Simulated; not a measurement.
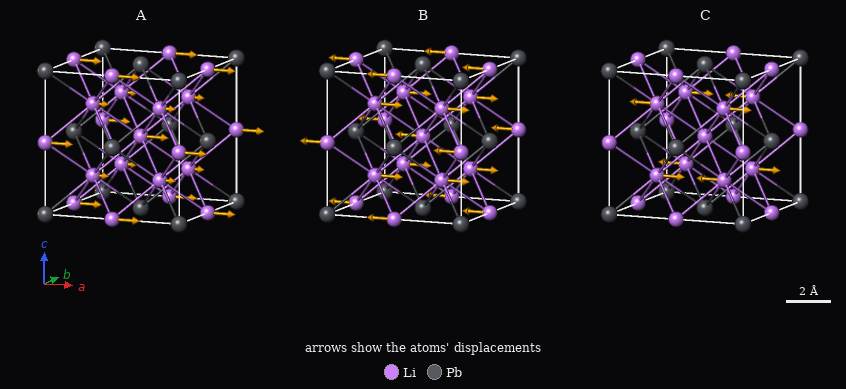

Modes of a crystal of Li3Pb, space group Fm-3m (No. 225), at the zone centre (one member of each degenerate set). Displacements are drawn as orange arrows; their common scale and sign are arbitrary. A ball-and-stick model of the conventional cell (4 times the calculation's cell), seen slightly off an axis. Lengths and directions refer to the drawn axes.

The calculation used DFT PBEsol, scalar-relativistic, plane waves, PAW.

The frequencies depend somewhat on the k-mesh and the smearing.

**Which are infrared-active and which Raman-active?**

A is T₁u, infrared-active by symmetry (198 cm⁻¹). B is T₁u, infrared-active by symmetry (341 cm⁻¹). C is T₂g, Raman-active by symmetry (302 cm⁻¹). The crystal has a centre of inversion, so no mode is both. In a metal the free carriers screen the infrared response.

Time and hardware: a run of the PBEsol phonon calculation behind this took 60 s of wall time on one thread of Arm Neoverse V2, with a peak memory of 0.87 GiB. The host was shared, and the program was a development build.
